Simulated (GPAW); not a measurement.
System: Al₂O₃, space group R-3 (No. 148).

Starting cell:
```xyz
10
Lattice="2.3988 1.3849 4.4627 -2.3988 1.3849 4.4627 0.0000 -2.7699 4.4627" Properties=species:S:1:pos:R:3 pbc="T T T"
Al    0.0000    0.0000    9.2806
Al    0.0000    0.0000    4.1075
Al    0.0000    0.0000    6.6941
Al    0.0000    0.0000    0.0000
O    -0.6910   -1.2973    5.4640
O    -1.4690   -0.0502    7.9241
O     0.7780   -1.2471    7.9241
O    -0.7780    1.2471    5.4640
O     1.4690    0.0502    5.4640
O     0.6910    1.2973    7.9241
```

Computed with GPAW 26.7.0: PAW DFT in plane waves, on a grid or in atomic orbitals, no spin polarisation; energies at scaled volumes of the given cell, shape and fractions fixed, counted from the fit's minimum, third-order Birch-Murnaghan fit. Level: LDA.

- k mesh: 5×5×5
- occupations: Fermi–Dirac
- smearing width: 0.05 eV
- potentials: GPAW PAW data sets (gpaw data 1.2.1)
- wave cutoff: 800 eV
- program settings: basis pw

Describe the result: the energy and pressure against volume. The volume takes the values 8.3619, 8.5398, 8.7177, 8.8956, 9.0736, 9.2515, 9.4294 Å³/atom.

A third-order Birch–Murnaghan fit gives V0 = 8.85 Å³/atom, B0 = 244 GPa and B′ = 4.1. The energy is 22.55 meV/atom at volume 8.3619 Å³/atom and 25.87 meV/atom at 9.4294 Å³/atom; the lowest computed point is at volume 8.8956 Å³/atom (0.17 meV/atom), in a single well. The pressure falls from 15.33 GPa at volume 8.3619 Å³/atom to −13.74 GPa at 9.4294 Å³/atom, and changes sign near 8.85 Å³/atom.

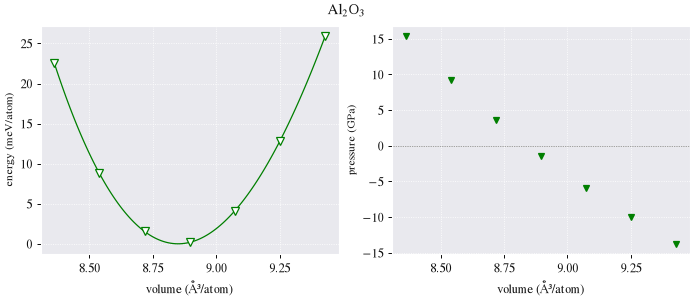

Note: the atomic fractions, and in a volume scan the shape, are frozen while scaling, which makes layered, chain and framework solids too stiff.

Cost: the LDA equation of state behind this (10 atoms in its input) took 18 min of wall time on one thread of Intel Xeon at 2.7 GHz. The host was shared, so the time is rough.
